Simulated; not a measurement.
## Geometry relaxation, with input and output: Cu (part 2 of 2)

The same run, continued: Cu (slab, 4 atoms in the cell); DFT PBEsol, scalar-relativistic, plane waves, PAW, no spin polarisation; cutoff 420 eV, 12×12×1 k-mesh, Gaussian smearing of 0.1 eV. The structure derives from an entry of the Crystallography Open Database. The input holds or restrains some coordinates. It belongs to a series of runs on one base structure; here: clean slab, lower half held.

Geometry of the input (Å; fractional positions):
```
2.5197  0.0000  0.0000
-1.2598  2.1821  0.0000
0.0000  0.0000  23.1719
Cu 0.6667  0.3333  0.3668
Cu 0.3333  0.6667  0.4556
Cu 0.0000  0.0000  0.5444
Cu 0.6667  0.3333  0.6332
```

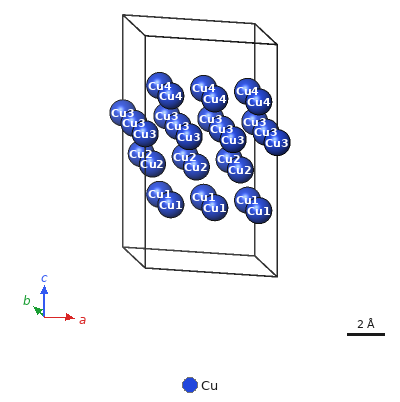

**Figure 1.** The geometry at step 1 of the log (spheres-only view of the 3 × 2 repeat of the cell, with the vacuum cut short, seen slightly off an axis; atoms are numbered from 1 in the order of the input).

### What the program printed, continued
```
SCF iter   1: F=—  HF=-26353.967927 eV  |F-HF|=—  |Δ(HF+E_count)|=         —  Δρ=1.84e-3  dr2=2.29e-3  ethr=3.23e-6  p=0.000 e·Å  D=7.10e-7 V/Å  ΔV_dip=-0.00 eV  dr2_dipole=5.25e-5  V_vac-E_F(+/−)=4.95/4.95 eV  ⟨swp⟩=2.5  Hψ=2777  notcnv=0  defer=39
efield: sawtooth ramp at fractional position 0.9800 (handed on by an earlier solve), width 0.0400; the density the first Hamiltonian is built on has a dipole p = 0.000 e·Å; the dipole correction subtracts the counter field D = 7.10e-7 V/Å, which shifts the + side's vacuum level by -0.00 eV against the − side's; the planar-averaged density in the ramp window peaks in size at 2.1e-5 e/Å³
preconditioner: auto → LDOS  [metal: Δε(μ)=0.034 eV  Ē_g=8.767 eV  σ=0.100 eV  W_gap=0.18  n_scr=18 (ndim 8)  ℏωp=21.8 eV  f_vac=0.602  D(μ)=1.73/eV (n_scr^D=10)  β→1.0]
SCF iter   2: F=—  HF=-26353.967322 eV  |F-HF|=—  |Δ(HF+E_count)|=   6.04e-4  Δρ=1.19e-3  dr2=2.10e-3  ethr=3.02e-6  p=-0.001 e·Å  D=-8.98e-4 V/Å  ΔV_dip=0.02 eV  dr2_dipole=3.28e-4  V_vac-E_F(+/−)=4.97/4.95 eV  ⟨swp⟩=2.0  Hψ=1467  notcnv=0  defer=39
SCF iter   3: F=—  HF=-26353.967213 eV  |F-HF|=—  |Δ(HF+E_count)|=   1.09e-4  Δρ=1.21e-3  dr2=1.02e-3  ethr=2.76e-6  p=0.000 e·Å  D=6.53e-4 V/Å  ΔV_dip=-0.02 eV  dr2_dipole=2.08e-6  V_vac-E_F(+/−)=4.94/4.95 eV  ⟨swp⟩=2.0  Hψ=1552  notcnv=0  defer=39
SCF iter   4: F=—  HF=-26353.966989 eV  |F-HF|=—  |Δ(HF+E_count)|=   2.25e-4  Δρ=2.11e-4  dr2=5.28e-5  ethr=1.35e-6  p=0.000 e·Å  D=4.37e-4 V/Å  ΔV_dip=-0.01 eV  dr2_dipole=6.54e-6  V_vac-E_F(+/−)=4.94/4.95 eV  ⟨swp⟩=2.0  Hψ=1203  notcnv=0  defer=39
SCF iter   5: F=—  HF=-26353.966985 eV  |F-HF|=—  |Δ(HF+E_count)|=   3.23e-6  Δρ=1.11e-4  dr2=9.68e-6  ethr=6.94e-8  p=0.000 e·Å  D=2.58e-4 V/Å  ΔV_dip=-0.01 eV  dr2_dipole=6.08e-7  V_vac-E_F(+/−)=4.95/4.95 eV  ⟨swp⟩=2.1  Hψ=1293  notcnv=0  defer=39
SCF iter   6: F=—  HF=-26353.966984 eV  |F-HF|=—  |Δ(HF+E_count)|=   1.22e-6  Δρ=2.35e-5  dr2=6.66e-7  ethr=1.27e-8  p=0.000 e·Å  D=2.28e-4 V/Å  ΔV_dip=-0.01 eV  dr2_dipole=2.75e-8  V_vac-E_F(+/−)=4.95/4.96 eV  ⟨swp⟩=2.0  Hψ=1223  notcnv=0  defer=39
SCF iter   7: F=—  HF=-26353.966985 eV  |F-HF|=—  |Δ(HF+E_count)|=   1.07e-6  Δρ=9.25e-6  dr2=1.17e-7  ethr=8.76e-10  p=0.000 e·Å  D=2.18e-4 V/Å  ΔV_dip=-0.01 eV  dr2_dipole=7.32e-9  V_vac-E_F(+/−)=4.95/4.96 eV  ⟨swp⟩=2.0  Hψ=1308  notcnv=0  defer=39
iter 8 did not close the SCF: its close was put off until two iterations running show no level that it waits for move by more than its bar (scf_convergence_deferred on its scf_iter line)
SCF iter   8: F=-26353.966985 eV  HF=-26353.966985 eV  |F-HF|=9.28e-10  |Δ(HF+E_count)|=   2.37e-7  Δρ=6.54e-6  dr2=4.31e-8  ethr=1.32e-10  p=0.000 e·Å  D=2.14e-4 V/Å  ΔV_dip=-0.00 eV  dr2_dipole=3.62e-9  V_vac-E_F(+/−)=4.95/4.96 eV  ⟨swp⟩=17.0  Hψ=7094  notcnv=0
SCF iter   9: F=-26353.966986 eV  HF=-26353.966985 eV  |F-HF|=3.25e-8  |Δ(HF+E_count)|=   8.43e-9  Δρ=1.52e-6  dr2=3.22e-9  ethr=5.67e-11  p=0.000 e·Å  D=2.11e-4 V/Å  ΔV_dip=-0.00 eV  dr2_dipole=2.87e-10  V_vac-E_F(+/−)=4.95/4.96 eV  ⟨swp⟩=9.4  Hψ=6301  notcnv=0
SCF 2 converged in 9 iterations: F = -26353.966986 eV  dr2 = 3.22e-9
relax step   2: F+E_penalty+E_count = -26353.96698550 eV  Δ(F+E_penalty+E_count) = -1.998e-3 eV  max|allowed force component| = 7.569e-2 eV/Å  Δτ_max = 0.0205 Å  (9 SCF iters, accepted)
SCF iter   1: F=—  HF=-26353.970878 eV  |F-HF|=—  |Δ(HF+E_count)|=         —  Δρ=3.07e-3  dr2=7.20e-3  ethr=7.98e-5  p=0.000 e·Å  D=2.11e-4 V/Å  ΔV_dip=-0.00 eV  dr2_dipole=4.07e-4  V_vac-E_F(+/−)=4.95/4.96 eV  ⟨swp⟩=4.1  Hψ=1906  notcnv=0  defer=41
efield: sawtooth ramp at fractional position 0.9800 (handed on by an earlier solve), width 0.0400; the density the first Hamiltonian is built on has a dipole p = 0.000 e·Å; the dipole correction subtracts the counter field D = 2.11e-4 V/Å, which shifts the + side's vacuum level by -0.00 eV against the − side's; the planar-averaged density in the ramp window peaks in size at 1.3e-5 e/Å³
preconditioner: auto → LDOS  [metal: Δε(μ)=0.059 eV  Ē_g=8.788 eV  σ=0.100 eV  W_gap=0.32  n_scr=18 (ndim 8)  ℏωp=21.8 eV  f_vac=0.603  D(μ)=1.61/eV (n_scr^D=10)  β→1.0]
SCF iter   2: F=—  HF=-26353.969112 eV  |F-HF|=—  |Δ(HF+E_count)|=   1.77e-3  Δρ=2.09e-3  dr2=5.23e-3  ethr=9.47e-6  p=-0.001 e·Å  D=-8.99e-4 V/Å  ΔV_dip=0.02 eV  dr2_dipole=3.96e-4  V_vac-E_F(+/−)=4.98/4.96 eV  ⟨swp⟩=2.1  Hψ=1643  notcnv=0  defer=41
SCF iter   3: F=—  HF=-26353.969022 eV  |F-HF|=—  |Δ(HF+E_count)|=   8.99e-5  Δρ=2.28e-3  dr2=3.72e-3  ethr=6.88e-6  p=0.001 e·Å  D=1.59e-3 V/Å  ΔV_dip=-0.04 eV  dr2_dipole=3.26e-5  V_vac-E_F(+/−)=4.92/4.95 eV  ⟨swp⟩=2.1  Hψ=1555  notcnv=0  defer=41
SCF iter   4: F=—  HF=-26353.968264 eV  |F-HF|=—  |Δ(HF+E_count)|=   7.58e-4  Δρ=5.77e-4  dr2=3.43e-4  ethr=4.90e-6  p=0.001 e·Å  D=1.15e-3 V/Å  ΔV_dip=-0.03 eV  dr2_dipole=3.12e-5  V_vac-E_F(+/−)=4.93/4.95 eV  ⟨swp⟩=2.0  Hψ=1192  notcnv=0  defer=41
SCF iter   5: F=—  HF=-26353.968203 eV  |F-HF|=—  |Δ(HF+E_count)|=   6.10e-5  Δρ=2.69e-4  dr2=5.67e-5  ethr=4.52e-7  p=0.001 e·Å  D=7.55e-4 V/Å  ΔV_dip=-0.02 eV  dr2_dipole=3.22e-6  V_vac-E_F(+/−)=4.94/4.95 eV  ⟨swp⟩=2.0  Hψ=1240  notcnv=0  defer=41
SCF iter   6: F=—  HF=-26353.968190 eV  |F-HF|=—  |Δ(HF+E_count)|=   1.28e-5  Δρ=4.67e-5  dr2=2.64e-6  ethr=7.46e-8  p=0.000 e·Å  D=6.50e-4 V/Å  ΔV_dip=-0.02 eV  dr2_dipole=3.49e-7  V_vac-E_F(+/−)=4.94/4.95 eV  ⟨swp⟩=2.0  Hψ=1465  notcnv=0  defer=41
SCF iter   7: F=—  HF=-26353.968192 eV  |F-HF|=—  |Δ(HF+E_count)|=   2.00e-6  Δρ=2.04e-5  dr2=5.44e-7  ethr=3.48e-9  p=0.000 e·Å  D=6.07e-4 V/Å  ΔV_dip=-0.01 eV  dr2_dipole=8.62e-8  V_vac-E_F(+/−)=4.94/4.95 eV  ⟨swp⟩=2.4  Hψ=1478  notcnv=0  defer=41
SCF iter   8: F=—  HF=-26353.968193 eV  |F-HF|=—  |Δ(HF+E_count)|=   3.17e-7  Δρ=1.53e-5  dr2=2.68e-7  ethr=7.16e-10  p=0.000 e·Å  D=5.89e-4 V/Å  ΔV_dip=-0.01 eV  dr2_dipole=3.91e-8  V_vac-E_F(+/−)=4.94/4.95 eV  ⟨swp⟩=2.0  Hψ=1220  notcnv=0  defer=41
SCF iter   9: F=-26353.968193 eV  HF=-26353.968193 eV  |F-HF|=5.93e-8  |Δ(HF+E_count)|=   3.34e-8  Δρ=5.08e-6  dr2=3.75e-8  ethr=1.32e-10  p=0.000 e·Å  D=5.81e-4 V/Å  ΔV_dip=-0.01 eV  dr2_dipole=5.33e-9  V_vac-E_F(+/−)=4.94/4.95 eV  ⟨swp⟩=16.7  Hψ=7484  notcnv=0
SCF 3 converged in 9 iterations: F = -26353.968193 eV  dr2 = 3.75e-8
relax step   3: F+E_penalty+E_count = -26353.96819266 eV  Δ(F+E_penalty+E_count) = -1.207e-3 eV  max|allowed force component| = 4.015e-3 eV/Å  Δτ_max = 0.0338 Å  (9 SCF iters, accepted)
WARN: The output density's exchange-correlation potential varies sharply where the density is thin. Do not read a vacuum level from v_tot or v_xc, or from such a field of the output density. On a cell that repeats whose density bears no net charge and no dipole along the vacuum's axis use v_es (v_loc + v_h of the components); under efield.dipole_correction with no amplitude use v_es + v_field, which holds any external_charges[].barrier, or the levels of the report's work_function block, which leave it out; under a non-zero efield.amplitude the vacuum is tilted and has no level; on a cell that repeats and bears such a dipole with no correction it is tilted too, and efield.dipole_correction with no amplitude gives each side of its ramp a level where efield: is served; in a cell that repeats whose density bears a net charge (total_charge, or a fill off its count) it is curved and has none; of a slab under crystal.periodic whose density bears no net charge use v_es, which has a level on each side, short of where the two are joined; of another it falls or rises all the way out and has none; of a slab beside external_charges read slab_vacuum_level instead, which it has where they leave it neutral. The grid or the basis barely resolves most such structure, and the values can differ between equally converged runs; as a rule a tighter scf.convergence.dr2_threshold does not remove it. Where the density itself ripples (under the LDA too) a higher basis.ecutwfc lessens it. The files hold the spikes' plane waves up to the density's cutoff. Files: v_tot_of_output_density and the like, and their columns of v_z.tsv (output.write_potential); v_xc_of_output_density and the like, and their columns of v_comp_z.tsv (output.write_potential_components). Measured: with its Gaussian average of σ = 0.25 Å subtracted twice, the exchange-correlation potential is over 0.1 eV at 7 of the grid points where the equally averaged density (valence and model cores) is under 1e-3 e/Å³, and 0.229 eV at the most among them, at an averaged density of 6.6e-9 e/Å³. The input density's (outcome.potential() and, of a run that writes arrays, v_tot and v_xc) is over 0.1 eV, so measured, at 713 points of its own thin density, 0.209 eV at the most. See output.write_potential in the manual, Limitations
SCF converged after 9 iterations
Free energy (F): -26353.968193 eV
Harris-Foulkes:  -26353.968193 eV  (|F-HF|=5.93e-8)
Internal energy: -26353.960051 eV  (E = F + TS)
E sigma→0 (E₀):  -26353.964122 eV
Entropy (-TS):   -0.008141 eV (-2.035 meV/atom)
Fermi energy:    3.060925 eV
Dipole field:    D = 0.000458 V/Å  (p = 0.000322 e·Å, saw-weighted, corrected)
Work function:   Φ+ = 4.9419 eV   Φ− = 4.9526 eV
Levels:          The Fermi level and band energies are counted from a zero that moves with the ramp; work functions are not
--- Per-component energies (eV) ---
  E_band       = -2465.016415
  E_kinetic    = 1201.166114
  E_local      = -174177.388215  (includes V_loc(G=0)·N_el)
  E_nonlocal   = 1569.008672
  E_hartree    = 85602.181593
  E_xc         = -354.935171
  E_vxc        = -459.973696  (∫ρ·V_xc dr)
  E_paw        = -6507.761860  (= ΣΔE_a)
  E_vpaw       = -1802.186583  (= ΣTr[D̂ρ^β])
  E_aug_tail   = 0.000916  (compensation charges beyond the density's cutoff)
  E_efield     = 0.000000  (sawtooth field / dipole correction)
  E_vefield    = 0.000700  (∫n·V_field dr)
  E_ewald      = 66312.943091
  E_core_change = 0.824809  (= ΣΔE_core)
  E_smearing   = -0.008141  (= −TS)
  E_closure    = -0.000000  (closes the sum)
  Σ components = -26353.968193   (vs F -26353.968193, Δ=0.00e0)
--- Forces (eV/Å), atoms counted from 1 ---
  atom   1  Cu    -0.00000000    -0.00000000     0.11366271
  atom   2  Cu    -0.00000000    -0.00000000    -0.11747385
  atom   3  Cu     0.00000000     0.00000000    -0.00021594
  atom   4  Cu     0.00000000     0.00000000     0.00401498
  max |Σ_I F_I| component: 1.21e-5 eV/Å
--- Band table (eV; the first three rows and the last of 19) ---
  k-point 0: bands = ["-109.2283", "-109.2117", "-108.9742", "-108.9583", "-66.8005", "-66.7286", "-66.6911", "-66.6911", "-66.6750", "-66.6750", "-66.4801", "-66.4801", "-66.4663", "-66.4663", "-66.4358", "-66.4159", "-6.2259", "-4.8705", "-3.1452", "-2.2863", "-0.0740", "-0.0349", "0.0267", "0.0267", "0.0756", "0.0756", "0.2630", "0.2921", "0.2921", "0.3479", "0.3479", "0.9161", "0.9161", "1.0594", "1.0594", "1.3697", "1.3697", "1.5310", "1.5310", "1.8301", "2.7937", "7.5577", "7.7321", "8.7135", "9.0735", "10.8093"]
  k-point 1: bands = ["-109.2275", "-109.2110", "-108.9734", "-108.9575", "-66.7987", "-66.7296", "-66.6968", "-66.6929", "-66.6815", "-66.6765", "-66.4866", "-66.4818", "-66.4728", "-66.4679", "-66.4351", "-66.4153", "-5.9972", "-4.6520", "-2.9442", "-2.1253", "-0.1784", "-0.1473", "-0.0473", "0.1095", "0.1258", "0.1357", "0.1838", "0.2339", "0.3553", "0.3636", "0.4248", "0.8654", "0.8754", "1.0240", "1.0690", "1.1327", "1.3389", "1.3673", "1.5349", "2.3040", "3.3873", "7.7417", "7.9526", "8.9315", "9.2561", "11.0119"]
  k-point 2: bands = ["-109.2251", "-109.2092", "-108.9714", "-108.9554", "-66.7939", "-66.7346", "-66.7107", "-66.6988", "-66.6979", "-66.6806", "-66.5043", "-66.4905", "-66.4862", "-66.4724", "-66.4333", "-66.4134", "-5.3303", "-4.0269", "-2.3984", "-1.7035", "-0.4678", "-0.3211", "-0.2400", "0.0719", "0.1018", "0.1372", "0.2591", "0.3414", "0.3476", "0.5404", "0.6345", "0.6561", "0.7777", "0.8617", "0.9969", "1.0776", "1.3603", "1.5442", "1.6083", "3.0795", "4.5664", "8.2901", "8.6139", "9.5853", "9.8184", "11.6273"]
  k-point 18: bands = ["-109.2139", "-109.2004", "-108.9615", "-108.9455", "-66.7731", "-66.7713", "-66.7650", "-66.7410", "-66.7314", "-66.7276", "-66.5486", "-66.5473", "-66.5348", "-66.5338", "-66.4251", "-66.4048", "-1.0658", "-1.0424", "-1.0224", "-0.9299", "-0.8720", "-0.7642", "-0.6071", "-0.1889", "-0.1762", "0.2228", "0.2352", "0.2829", "0.2990", "0.7780", "0.9423", "0.9545", "1.3186", "1.4367", "1.4372", "1.4451", "6.5993", "6.8564", "6.8717", "7.6638", "7.6806", "8.5058", "9.5726", "9.5977", "10.8771", "11.6770"]
--- Relaxed structure (3 steps of the walk, 3 accepted, 0 SCFs on fresh bases) ---
  F+E_penalty+E_count = -26353.96819266 eV   max|allowed force component| = 4.015e-3 eV/Å
  atoms:
    - { symbol: Cu, position: [0.6666666666666667, 0.33333333333333337, 0.36682295450000013] }
    - { symbol: Cu, position: [0.33333333333333337, 0.6666666666666669, 0.4556076515000001] }
    - { symbol: Cu, position: [-2.3896718737640167e-17, -1.8887253271119336e-17, 0.5432654076372191] }
    - { symbol: Cu, position: [0.6666666666666667, 0.33333333333333337, 0.6308302461860159] }
```

### Trajectory as extended XYZ (Å, eV, eV/Å), 3 frames, from step=1 to step=3
```
4
Lattice="2.5197 0.0000 0.0000 -1.2598 2.1821 0.0000 0.0000 0.0000 23.1719" Properties=species:S:1:pos:R:3:forces:R:3 step=1 energy=-26353.96499
Cu    1.2598    0.7274    8.5000    0.0000   0.0000   0.1182
Cu    0.0000    1.4547   10.5573    0.0000   0.0000   0.0010
Cu    0.0000    0.0000   12.6146    0.0000   0.0000  -0.0010
Cu    1.2598    0.7274   14.6719    0.0000   0.0000  -0.1182
4
Lattice="2.5197 0.0000 0.0000 -1.2598 2.1821 0.0000 0.0000 0.0000 23.1719" Properties=species:S:1:pos:R:3:forces:R:3 step=2 energy=-26353.96699
Cu    1.2598    0.7274    8.5000    0.0000   0.0000   0.1169
Cu    0.0000    1.4547   10.5573    0.0000   0.0000  -0.0440
Cu    0.0000    0.0000   12.6044    0.0000   0.0000   0.0028
Cu    1.2598    0.7274   14.6514    0.0000   0.0000  -0.0757
4
Lattice="2.5197 0.0000 0.0000 -1.2598 2.1821 0.0000 0.0000 0.0000 23.1719" Properties=species:S:1:pos:R:3:forces:R:3 step=3 energy=-26353.96819
Cu    1.2598    0.7274    8.5000    0.0000   0.0000   0.1137
Cu    0.0000    1.4547   10.5573    0.0000   0.0000  -0.1175
Cu    0.0000    0.0000   12.5885    0.0000   0.0000  -0.0002
Cu    1.2598    0.7274   14.6176    0.0000   0.0000   0.0040
```

### Key numbers

| quantity | value |
| --- | --- |
| outcome | converged under the restraints of the input |
| electrons treated | 76 |
| free energy | −26353.9682 eV |
| work function, top face | 4.94 eV |
| work function, bottom face | 4.95 eV |
| Fermi energy | 3.061 eV |
| gap on the k-point mesh | none (metallic) |
| final volume | 127.40 Å³ |
| work function (upper face) | 4.94 eV |
| largest force (length of the vector) at the end, held atoms and coordinates included | 0.117 eV/Å |
| hardware | 1 thread of Arm Neoverse V2, 24 GiB of memory available, shared host |
| wall time | 36 s |
| peak memory | 0.38 GiB |

### Notes

Warnings of the run: the exchange-correlation potential is rough where the density is thin.
